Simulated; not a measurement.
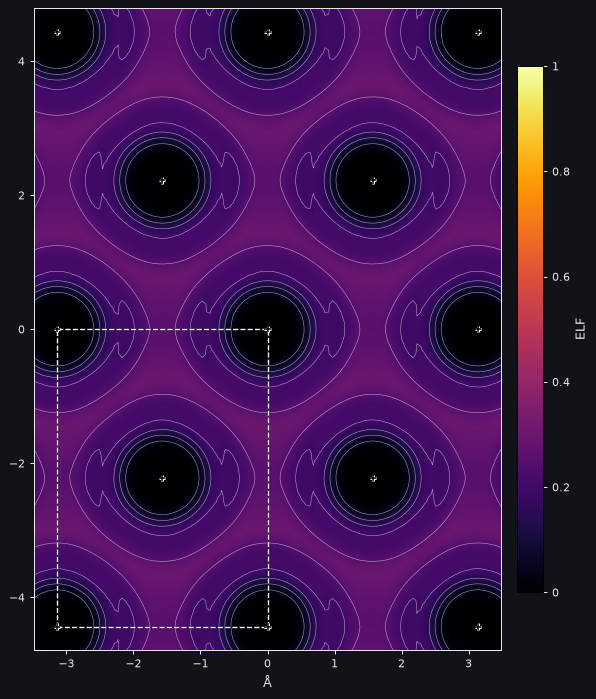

The electron localisation function on a plane through atoms (crosses mark nuclei in the plane).

All numbers below come from Kohn-Sham DFT of a periodic cell, PBE, built-in PAW.

Candidates:
A. Ge, a = 3.79 Å, b = 3.87 Å, c = 2.71 Å, α = 90.00°, β = 90.00°, γ = 90.00°. Space group Cmmm; a generated structure, not necessarily the stable one.
B. Zn, a = 3.14 Å, b = 3.14 Å, c = 3.14 Å, α = 90.00°, β = 90.00°, γ = 90.00°. Space group Im-3m; a cell that goes back to a database of computed crystals (as listed there, or changed since), not necessarily the ambient phase.

Which candidate gave the map?

Answer. Candidate B: Zn on the (11̄0) plane of the conventional cell, which holds Zn. Zn–Zn (2.72 Å): the ELF is about 0.30 at the midpoint; no shared electron pair shows on this line.

Timing: of two timed runs behind this (PBE single point), the shorter took 0.58 s of wall time and the longer 1.5 s, on 2 threads of Arm Neoverse V2. The hosts were shared, so the times are rough. The program was a development build.
